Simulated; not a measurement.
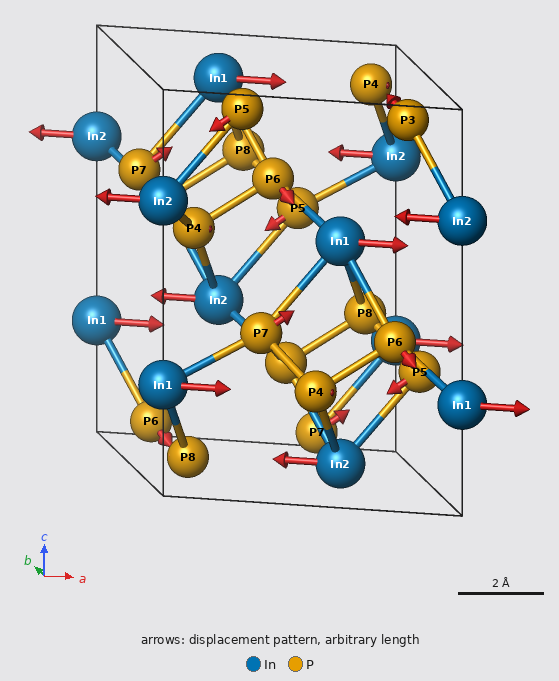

The lowest optical mode of solid InP₃, space group R-3m (No. 166), at the zone centre. The red arrows give the relative displacements of the atoms. A ball-and-stick model of the conventional cell (3 times the calculation's cell), seen slightly off an axis. Lengths and directions refer to the drawn axes.

Theory: DFT PBEsol, scalar-relativistic, plane waves, PAW.

The input:
```yaml
crystal:
  lattice:
    - [3.7164598306, 2.1456990837, 3.2769439472]
    - [-3.7164598306, 2.1456990837, 3.2769439472]
    - [0.0, -4.2913981673, 3.2769439472]
  atoms:
    - { symbol: In, position: [0.2735219564, 0.2735219564, 0.2735219564] }
    - { symbol: In, position: [0.7264780436, 0.7264780436, 0.7264780436] }
    - { symbol: P, position: [0.7947265563, 0.2414630318, 0.7947265563] }
    - { symbol: P, position: [0.7947265563, 0.7947265563, 0.2414630318] }
    - { symbol: P, position: [0.2414630318, 0.7947265563, 0.7947265563] }
    - { symbol: P, position: [0.2052734437, 0.7585369682, 0.2052734437] }
    - { symbol: P, position: [0.7585369682, 0.2052734437, 0.2052734437] }
    - { symbol: P, position: [0.2052734437, 0.2052734437, 0.7585369682] }
basis:
  ecutwfc: 420
kpoints:
  mp_grid: { grid: [6, 6, 6] }
hamiltonian:
  xc: pbesol
scf:
  occupations: { method: fermi_dirac, width: 0.15 }
output:
  eigenvalues: true
phonons:
  method: dfpt
  eigenvectors: true
```

Launched with:
```bash
dft run input.yaml --threads 4 --pin off --max-ram 12288MiB --backend cpu --events-out ev --progress --plain --runs-dir out
```

The frequencies depend somewhat on the k-mesh and the smearing.

Q: Is this crystal at a minimum with respect to the drawn distortion?

A: Yes: this softest mode has a real frequency, and so have all others here. That speaks for this wave vector alone: the rest of the zone isn't judged here. This is the E_g mode (doubly degenerate; one member of the set is drawn) at 71 cm⁻¹, the lowest optical level, Raman-active by symmetry. Atoms of one kind move against one another, with no net shift of any sublattice; it mainly bends the In–P, P–P bonds; the kinetic energy is shared as In 89 %, P 11 %.

The PBEsol phonon run behind this needed 1.8 min of wall time on 4 threads of Arm Neoverse V1, with a peak memory of 2.5 GiB. The host was shared with other jobs. The program was a development build.
